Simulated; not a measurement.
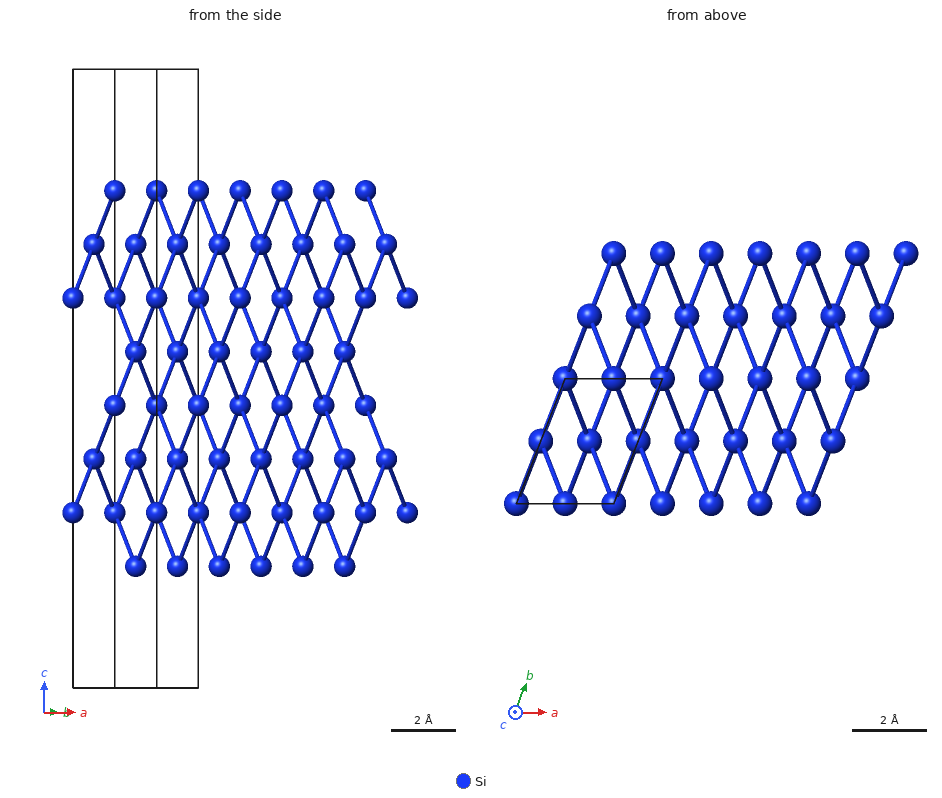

A ball-and-stick picture of a periodic slab, seen from the side and from above. The surface normal points up in side views; the box is the simulation cell. 3×2 cells are drawn in the plane, with atoms at the edges repeated.

The cell holds 8 Si.

**Read the thickness off the scale bar.**

About 12 Å from the lowest to the highest atom, with about 8 Å of vacuum to the next image.

**What is the order of the atomic planes, starting from the top?**

Eight planes: Si / Si / Si / Si / Si / Si / Si / Si.

Provenance: a structure listed in the Materials Project. The crystal was then opened or pressed together across a cut. It was run through an electronic-structure code as a DFT input.

Run time: the r2SCAN single point behind this (8 atoms in its input) took 1.8 min on 2 threads of Intel Xeon Platinum 8488C (Sapphire Rapids), with a peak memory of 2.6 GiB. The host was shared, and the program was a development build.
